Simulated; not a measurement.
## Electronic structure of TiAl in real space

```xyz
6
Lattice="2.8350 -2.8350 0.0000 0.0000 2.8350 -2.8350 3.9974 3.9974 3.9974" Properties=species:S:1:pos:R:3 pbc="T T T"
Ti    0.0000    0.0000    0.0000
Ti    3.2225    0.3874    0.3875
Ti    3.6100    3.6100    0.7749
Al    1.6113    1.6113   -1.2238
Al    1.9987    1.9987    1.9987
Al    5.2212    2.3861    2.3862
```

Space group R-3m; a cell that goes back to a database of computed crystals (as listed there, or changed since), not necessarily the ambient phase; computed pressure about 6 GPa in this cell; computed without spin polarisation.

Method: DFT PBEsol, scalar-relativistic, plane waves, PAW.

In a PAW calculation such maps are meaningful between the atoms, not at the nuclei.

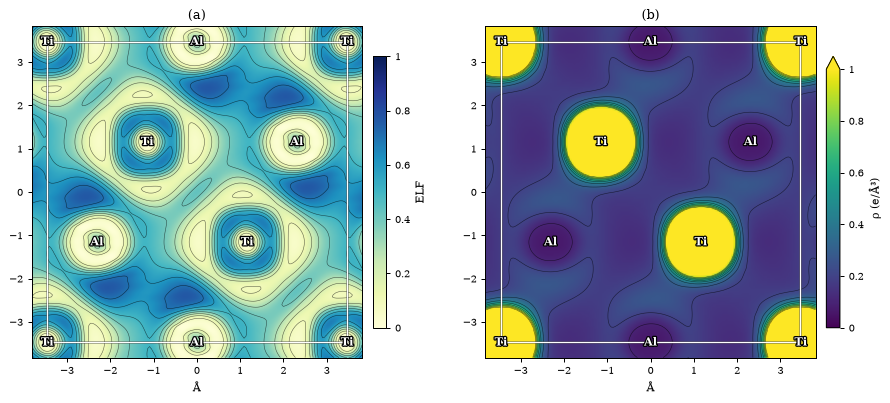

Figure 1. (a) electron localisation function; (b) valence charge density (pseudo) on the (110) plane of the conventional cell.

Describe what can be read from this map.

Atoms in the plane: Ti and Al.
Ti–Al (2.59 Å): the density is about 0.26 e/Å³ at the midpoint; the ELF is about 0.30 at the midpoint.
Between the atoms the lowest density in this plane is 0.13 e/Å³.
The features right at Ti lie inside the PAW spheres, where the map follows smoothed inner orbitals and isn't to be read closely.

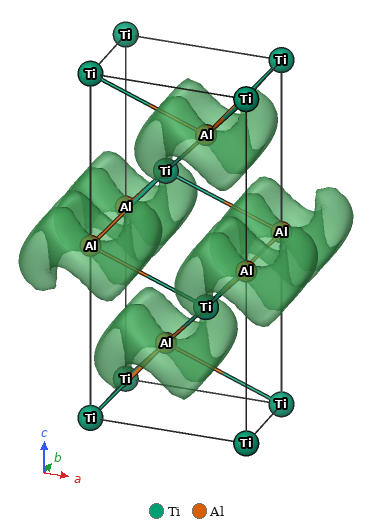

Figure 2. Isosurface of the ELF at 0.65 (green), seen at an oblique angle. Only the valence region is drawn (cores and ρ < 0.01 e/Å³ removed). Sticks mark near contacts.

Describe the localisation domains.

The surface consists of three regions wrapped around Al (the valence shell of each), counted in one cell of 6 atoms. Any copies at cell faces, edges or corners count once.

Does the calculation give a band gap?

It is metallic or semimetallic at this level of theory: no gap opens.

Timing: a run of the PBEsol single point behind this (2 atoms in its input) took 3.6 s of wall time on one thread of AMD EPYC 9R45 (Zen 5), with a peak memory of 0.47 GiB. Command: `dft run input.yaml --threads 1 --pin off --max-ram 2560MiB --backend cpu --events-out ev --progress --plain --runs-dir out`. The host was shared, so the time is rough. The program was a development build.
